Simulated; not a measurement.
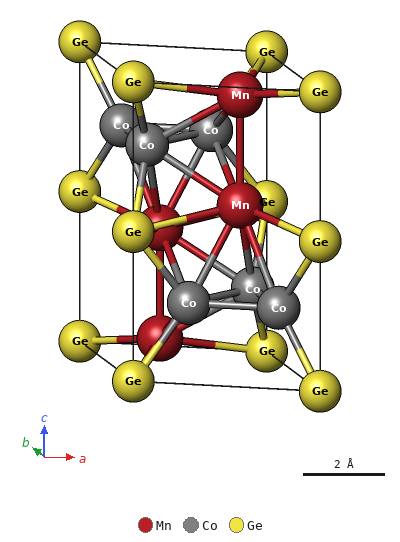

Figure 1. The structure (ball-and-stick view of the cell of the calculation, seen slightly off an axis).

**Band-structure calculation of Mn2Co3Ge (part 1 of 2)**

The run: band-structure calculation of Mn2Co3Ge (12 atoms in the cell). Method and program: DFT PBE, scalar-relativistic, plane waves, PAW, spin-polarised.

The structure comes from a database or a generator, so it may or may not be a known phase. Figures and captions count atoms from 1; the log counts them from 0 in places.

### The program's output
```
Warning: the band count 125 (scf.n_extra_bands) hosts the net moment |M| = 24.9800 μB (N_el = 190) but caps the reachable moment at 2·n_bands − N_el = 60.0000 μB, below the 129 bands that the automatic rule leaves for it — a moment growing past the seed, or the majority channel's smearing tail, pins there with fewer empty majority states than that count leaves; raise or omit scf.n_extra_bands unless the cap is intended
Warning: checkpoint.read: spin seed differs: saved 93ea0bfdb448…, current afe36358e02e…; the loaded state replaces the seed-built initial guess (but the starting_ns of a DFT+U solve that opens without the state's occupation matrices), so the run may converge into the producing seed's basin, or, where the symmetry group that follows from this deck's starting moments and starting_ns does not hold the saved magnetisation, lose that magnetisation at its first build. Where atoms have moved since the state was saved, this difference can also decide whether moments are moved with them. A self-consistent run of this deck without the state starts from its starting moments and, under a DFT+U term, its starting_ns
scf.n_extra_bands = 30 over 95 filled bands (N_el = 190.0): the run solves 125 bands
Engine: dft, x86_64-unknown-linux-gnu
Pseudopotentials: kind: paw
Pseudopotential: Mn, paw, valence charge 15, recommended cutoff 420 eV (normal), Mn.paw
Pseudopotential: Co, paw, valence charge 17, recommended cutoff 420 eV (normal), Co.paw
Pseudopotential: Ge, paw, valence charge 14, recommended cutoff 420 eV (normal), Ge.paw
Functional definition: PBE
  parameter kappa = 0.804
  parameter beta = 0.06672455060314922
  exchange = pbe_x(kappa = kappa, mu = beta*pi^2/3)
  correlation = pbe_c(beta = beta)
Crystal: 12 atoms, lattice volume = 151.392 Å³
Basis set: ecut = 420 eV, 2923 PW (Γ), exchange–correlation on 64×64×108 points (8 copies of the dense FFT grid, shifted against one another)
Bands: 125, of which v1, the nominal top of the filled ones, is band 95 counted from 1 (94 counted from 0)
Symmetry: 24 space group operations
Space group: P63/mmc (ITA 194), of the structure as read, at distance tolerance 5.3e-5 Å
Magnetic group: BNS 194.263 (UNI 1493), of the structure as read, at distance tolerance 5.3e-5 Å
k-points: 76 of 864
Non-local potential: Mn, projectors of the file, l = 0: 3, l = 1: 2, l = 2: 3, l = 3: 1
Non-local potential: Co, projectors of the file, l = 0: 3, l = 1: 2, l = 2: 3, l = 3: 1
Non-local potential: Ge, projectors of the file, l = 0: 2, l = 1: 2, l = 2: 3, l = 3: 1
PAW form: soft (Blöchl's): semilocal exchange-correlation on the pseudo side does not see the compensation charge
PAW one-centre angular grid: Mn, 590 points (default); XC on 64 Gauss nodes
PAW one-centre angular grid: Co, 590 points (default); XC on 64 Gauss nodes
PAW one-centre angular grid: Ge, 590 points (default); XC on 64 Gauss nodes
Initial density: read from a saved state, or passed on in memory by an earlier SCF of this step, an earlier step, the calling program or the single point that the run made first
Stability of the state it starts from, as read at its close in the collinear treatment: not read negative (Ritz values of 1 − χ₀K, real part plus size of imaginary part, from 0.97 to 1.0, by its mixing steps under the symmetry group of the SCF that read it); its run was given moments
Starting moments: Σ|m| = 24.98 μB on 10 of 12 sites; this step starts from the density that it was given
Initial wavefunctions: pseudopotential atomic-orbital guess
Functional: x = pbe(κ = 0.804, μ = 0.2195149727645171), c = pbe(β = 0.06672455060314922)
iter 1 solved again at ethr=6.00e-8 eV; its pass at ethr=3.10e-3 eV (dr2=1.14e-4 eV) is discarded
SCF iter   1: F=—  HF=-54942.499491 eV  |F-HF|=—  |Δ(HF+E_count)|=         —  Δρ=6.78e-7 (↑5.25e-7 ↓6.78e-7)  dr2=6.92e-10  dr2_m=1.94e-10  M=22.304 μB ∫|m|=23.818 μB  β_m=0.30  ethr=6.00e-8  ⟨swp⟩=3.1  Hψ=113356  notcnv=0
eigensolver tolerance schedule: the retry pair's looser diagonalisation over-reported the residual by 164714.25 of it (diagonalisation noise at an unbounded share of the residual, at the tolerance the schedule requests for it); recorded, not acted on — ethr = c·dr2/N_el stays at c = 1.0e-1
preconditioner: auto → Kerker (q_TF=auto, 2.834 Å⁻¹)  [metal: Δε(μ)=0.004 eV  Ē_g=10.888 eV  σ=0.100 eV  W_gap=0.02  n_scr=54 (ndim 8)  ℏωp=31.7 eV  f_vac=0.000  D(μ)=16.88/eV (n_scr^D=244)]
spin=Collinear: Kerker preconditioning applied to the charge; magnetization (m = ρ↑ − ρ↓) channel mixes plain (no charge-response kernel on spin).
SCF iter   2: F=—  HF=-54942.499412 eV  |F-HF|=—  |Δ(HF+E_count)|=   7.90e-5  Δρ=4.58e-7 (↑3.02e-7 ↓4.58e-7)  dr2=5.23e-10  dr2_m=2.15e-11  M=22.304 μB ∫|m|=23.818 μB  β_m=0.26  ethr=1.00e-12  ⟨swp⟩=11.2  Hψ=128243  notcnv=0
SCF iter   3: F=-54942.499412 eV  HF=-54942.499412 eV  |F-HF|=1.53e-10  |Δ(HF+E_count)|=  5.82e-11  Δρ=2.32e-7 (↑1.71e-7 ↓2.32e-7)  dr2=1.61e-10  dr2_m=1.37e-11  M=22.304 μB ∫|m|=23.818 μB  ethr=1.00e-12  ⟨swp⟩=4.0  Hψ=79752  notcnv=0
SCF 1 converged in 3 iterations: F = -54942.499412 eV  dr2 = 1.61e-10
  greatest PAW one-centre occupation: 1.002 electrons in one spin orbital (limit 2), on the Mn atom at site 3 (counted from 0), in its partial waves of l = 1
NSCF: frozen V_eff on 93 k-points
NSCF: frozen V_eff on 135 k-points
SCF converged after 3 iterations
Magnetization: 22.3041 μB (106.1521 up, 83.8479 down)
Absolute magnetization: 23.8241 μB (∫|ρ↑−ρ↓|, with the PAW one-centre terms)
Spin contamination: 0.4747 ħ² per cell (⟨S²⟩ above its minimum at these occupations)
Per-site moments (μB) at R_I (Å): [(3.482222277718695, 1.1340024236047213), (3.4822222777186953, 1.1340024236047208), (3.4822222777186966, 1.1340024236047213), (3.4822222777186984, 1.1340024236047213), (1.460612382165881, 0.9481376337148708), (1.4606123821658812, 0.9481376337148706), (1.4606123821658814, 0.9481376337148706), (1.460612382165881, 0.9481376337148706), (1.4606123821658812, 0.9481376337148708), (1.4606123821658819, 0.9481376337148706), (-0.07911066894478197, 0.9849711324332733), (-0.07911066894478162, 0.9849711324332733)]
Free energy (F): -54942.499412 eV
Harris-Foulkes:  -54942.499412 eV  (|F-HF|=1.53e-10)
Internal energy: -54942.415009 eV  (E = F + TS)
E sigma→0 (E₀):  -54942.457210 eV
Entropy (-TS):   -0.084404 eV (-7.034 meV/atom)
Fermi energy:    16.660278 eV
--- Per-component energies (eV) ---
  E_band       = -2593.224822
  E_kinetic    = 4160.847661
  E_local      = -29697.327553  (includes V_loc(G=0)·N_el)
  E_nonlocal   = 4557.513201
  E_hartree    = 12555.642052
  E_xc         = -1557.717356
  E_vxc        = -1939.641748  (∫ρ·V_xc dr)
  E_paw        = -18352.020936  (= ΣΔE_a)
  E_vpaw       = -4785.901882  (= ΣTr[D̂ρ^β])
  E_aug_tail   = 0.000914  (compensation charges beyond the density's cutoff)
  E_ewald      = -26609.352992
  E_smearing   = -0.084404  (= −TS)
  E_closure    = -0.000000  (closes the sum)
  Σ components = -54942.499412   (vs F -54942.499412, Δ=0.00e0)
--- Forces (eV/Å), atoms counted from 1 ---
  atom   1  Mn     0.00000000     0.00000000     0.00024458
  atom   2  Mn     0.00000000     0.00000000    -0.00024458
  atom   3  Mn    -0.00000000    -0.00000000    -0.00024458
  atom   4  Mn    -0.00000000    -0.00000000     0.00024458
  atom   5  Co    -0.00249138    -0.00143840     0.00000000
  atom   6  Co     0.00249138     0.00143840     0.00000000
  atom   7  Co    -0.00249138     0.00143840     0.00000000
  atom   8  Co     0.00249138    -0.00143840     0.00000000
  atom   9  Co     0.00000000    -0.00287680     0.00000000
  atom  10  Co    -0.00000000     0.00287680     0.00000000
  atom  11  Ge    -0.00000000     0.00000000     0.00000000
  atom  12  Ge    -0.00000000     0.00000000     0.00000000
  max |Σ_I F_I| component: 1.47e-17 eV/Å
--- Stress (GPa, compression-positive) ---
        0.014311      -0.000000       0.000000
       -0.000000       0.014311       0.000000
        0.000000       0.000000       0.041230
  P = ⅓ Tr σ = 0.0233 GPa (0.233 kbar)
--- Band table (eV; the first three rows and the last of 152) ---
  k-point 0 ↑: bands = ["-79.3041", "-79.3041", "-79.2538", "-79.2538", "-79.2538", "-79.2538", "-64.1038", "-64.0989", "-64.0956", "-64.0906", "-42.8897", "-42.8894", "-42.6383", "-42.6383", "-42.6382", "-42.6382", "-42.5131", "-42.5125", "-42.4701", "-42.4701", "-42.4701", "-42.4701", "-42.4473", "-42.4473", "-42.4472", "-42.4472", "-42.3809", "-42.3809", "-32.8643", "-32.8630", "-32.8630", "-32.8611", "-32.8584", "-32.8584", "-32.8243", "-32.8243", "-32.8195", "-32.8195", "-32.8116", "-32.8076", "-7.8112", "-7.8112", "-7.8082", "-7.8082", "-7.7885", "-7.7885", "-7.7871", "-7.7871", "-7.7834", "-7.7721", "5.3801", "6.7356", "9.3052", "11.5048", "11.5048", "11.7859", "11.8240", "11.8475", "11.9055", "12.1771", "12.4756", "12.4756", "12.5714", "12.5714", "13.1858", "13.2833", "13.2833", "13.3252", "13.3252", "13.4760", "13.4760", "13.7651", "13.7651", "13.8532", "13.9109", "13.9109", "14.2047", "14.2047", "14.2943", "14.4756", "14.4756", "14.5933", "14.9389", "14.9389", "14.9598", "14.9598", "15.1465", "15.1465", "15.1494", "15.1618", "15.1618", "15.1901", "15.2019", "15.3104", "15.4962", "15.4962", "15.6519", "15.6519", "15.7751", "15.7751", "15.9280", "15.9280", "16.4717", "16.4724", "16.8338", "17.5239", "17.5239", "17.8755", "18.2169", "18.2169", "18.6636", "18.6636", "19.2076", "20.6132", "21.3857", "21.3857", "21.7884", "22.3260", "22.3260", "22.8311", "22.8311", "22.9331", "23.3199", "26.1268", "26.1980"]
  k-point 1 ↑: bands = ["-79.3041", "-79.3041", "-79.2538", "-79.2538", "-79.2538", "-79.2538", "-64.1036", "-64.0996", "-64.0949", "-64.0909", "-42.8897", "-42.8894", "-42.6383", "-42.6383", "-42.6382", "-42.6382", "-42.5131", "-42.5125", "-42.4701", "-42.4701", "-42.4701", "-42.4701", "-42.4473", "-42.4473", "-42.4472", "-42.4472", "-42.3809", "-42.3809", "-32.8641", "-32.8627", "-32.8627", "-32.8613", "-32.8587", "-32.8587", "-32.8239", "-32.8239", "-32.8198", "-32.8198", "-32.8114", "-32.8079", "-7.8110", "-7.8110", "-7.8084", "-7.8084", "-7.7885", "-7.7885", "-7.7872", "-7.7872", "-7.7827", "-7.7728", "5.4422", "6.5867", "9.5010", "11.4091", "11.5400", "11.5400", "11.7931", "11.8029", "12.2072", "12.2622", "12.2622", "12.3381", "12.7716", "12.7716", "13.2030", "13.2681", "13.2681", "13.3116", "13.3116", "13.4441", "13.4441", "13.7668", "13.7962", "13.7962", "13.9753", "13.9753", "14.1825", "14.1825", "14.3403", "14.4652", "14.4652", "14.6264", "14.8762", "14.8762", "15.0401", "15.0401", "15.1082", "15.1082", "15.1529", "15.1608", "15.1608", "15.1894", "15.1983", "15.2587", "15.5011", "15.5011", "15.6603", "15.6603", "15.7783", "15.7783", "15.9164", "15.9164", "16.4718", "16.4724", "16.6428", "17.4563", "17.4563", "17.4577", "18.1288", "18.1288", "18.8954", "18.8954", "19.5764", "21.0002", "21.0002", "21.0937", "21.8226", "22.7796", "22.8265", "22.8265", "22.9217", "22.9217", "23.8094", "24.7232", "25.8672"]
```

The run behind this (12 atoms in its input, 3 SCF iterations) took 72 s on 4 threads of Intel Xeon 6975P-C (Granite Rapids), with a peak memory of 2.4 GiB. The command was `dft run input.yaml --threads 4 --pin off --max-ram 8192MiB --backend cpu --events-out ev --progress --plain --runs-dir out`. The machine was shared, and the program was a development build.
